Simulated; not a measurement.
**Sn$_{2}$HO$_{2}$ (slab): density, localisation and related maps**

The calculation's input:

```
crystal:
  lattice:
    - [3.8201629938, 0.0, 0.0]
    - [0.0, 3.8201629938, 0.0]
    - [0.0, 0.0, 19.4630415395]
  atoms:
    - { symbol: Sn, position: [0.75, 0.25, 0.205517724] }
    - { symbol: O, position: [0.25, 0.25, 0.2662235889] }
    - { symbol: O, position: [0.75, 0.75, 0.2662235889] }
    - { symbol: Sn, position: [0.25, 0.75, 0.3269294538] }
    - { symbol: H, position: [0.25, 0.75, 0.439964202], spin: 1.0 }
basis:
  ecutwfc: 420
kpoints:
  mp_grid: { grid: [7, 7, 1] }
hamiltonian:
  xc: pbe
  pseudopotentials: { kind: paw, paw: { folder: soft_1 } }
  dispersion: d3bj
scf:
  occupations: { method: gaussian, width: 0.05 }
output:
  forces: true
  eigenvalues: true
  populations: true
  write_density: true
  write_potential: true
  elf: true
  volumetric_format: npy
magnetization:
  spin_polarized: true
efield:
  axis: 3
  dipole_correction: true
  ramp_width: 0.04
```

Launched as:

```sh
dft run input.yaml --threads 1 --pin off --max-ram 3072MiB --backend cpu --events-out ev --progress --plain --runs-dir out
```

A point of a scan over the structure, not its minimum; PAW files of the earlier set (soft_1); spin-polarised.

These are results of an electronic-structure code, DFT PBE+D3(BJ), scalar-relativistic, plane waves, PAW, not measurements.

Core electrons are frozen (PAW), and the valence fields are smoothed inside the atomic spheres.

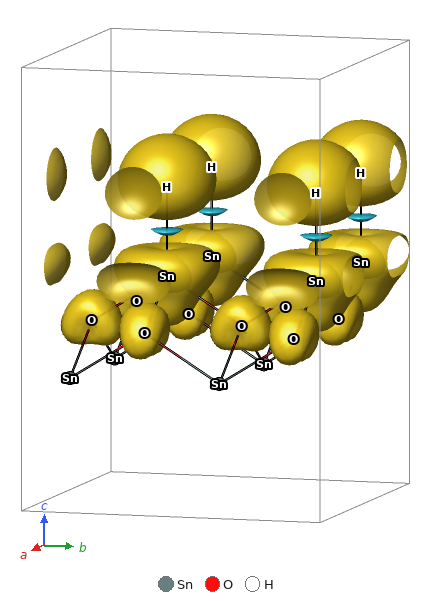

Figure 1. Isosurfaces of the spin density (up minus down) at +0.015 (yellow) and −0.015 e/Å³ (cyan), seen slightly off an axis. Sticks mark near contacts.

Which atoms carry the moments, and with what signs?

Answer. The largest spin moments sit on H: +0.5 μB in one cell of 5 atoms, with smaller moments on Sn (up to +0.08 μB) and O (up to +0.09 μB): with much of the spin spread outside that site. The cell of the calculation (5 atoms) carries 1.0 μB of net spin moment.

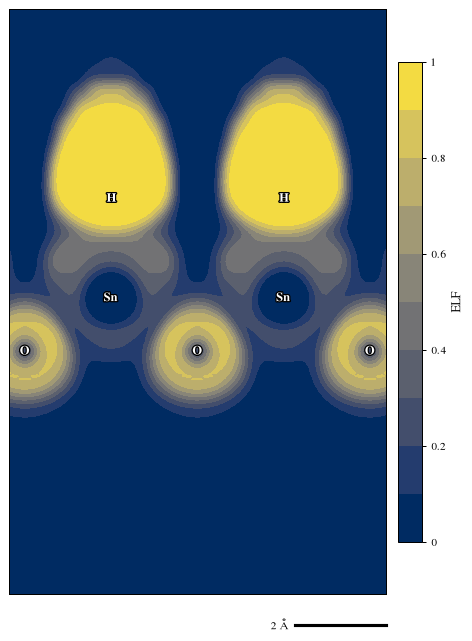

Figure 2. ELF on the (100) plane of the calculation cell, a cut from vacuum to vacuum.

What does the map show?

Answer.
- The section cuts through O, Sn and H sites.
- Sn–H (2.20 Å): the ELF climbs to about 1 towards the hydrogen.
- Sn–O (2.25 Å): the ELF peaks at about 0.85 in the valence shell of O, 0.6 Å from its nucleus, and is about 0.20 at the midpoint; no shared electron pair shows on this line.

Timing: the PBE+D3(BJ) single point behind this (5 atoms in its input) took 26 s of wall time on one thread of Arm Neoverse V1, with a peak memory of 0.45 GiB. The host was shared, so the time is rough. The program was a development build.
